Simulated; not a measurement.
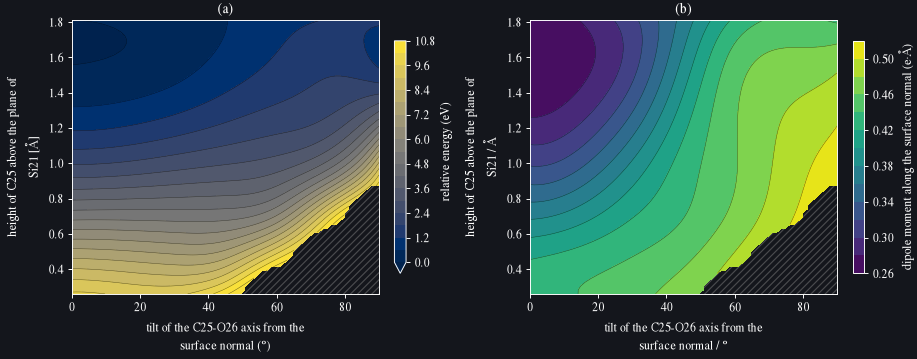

CO on a SiC(111) slab cut from the F-43m phase, its upper half relaxed before the scan (24 atoms of substrate and one adsorbate in a 2 × 2 cell). CO stands on one site of a rigid substrate while its tilt and height are varied at a fixed bond length; it sits over a hollow site, heights counted from the top plane, tilted towards the first surface vector. First axis: tilt of the C25-O26 axis from the surface normal. Second axis: height of C25 above the plane of Si21. Grid: 7 × 6 points. At 6 points there is no value (left out of the scan, as a rule where atoms come close). Points are written as (first, second). Energies: eV, counted from the lowest grid point. These are results of DFT PBE, scalar-relativistic, plane waves, PAW, not measurements. Settings: cutoff 420 eV, k-mesh 6×6×1, gaussian smearing 0.05 eV, no spin polarisation.

Panel (a) is the energy; panel (b) is the computed dipole moment along the surface normal, in e·Å.

In the figure: filled contours, hatched blanks where no value was computed. Between grid points the surface is interpolated.

**How does the dipole moment along the surface normal vary over the map, and what is it at the lowest grid point?**

Leaving out the highest fifth of the energies, it runs from 0.27 e·Å at (0°, 1.81 Å) to 0.50 e·Å at (90°, 1.31 Å). At the lowest grid point, (0°, 1.81 Å), it is 0.27 e·Å. That point lies on the edge of the scan.

PAW datasets: the set soft_1.

The run behind this (26 atoms in its input) took 68 min of wall time on 2 threads of Arm Neoverse V2. Launch command: `dft run input.yaml --threads 2 --pin off --max-ram 6144MiB --backend cpu --events-out ev --progress --plain --runs-dir out`. The host was shared, and the program was a development build.
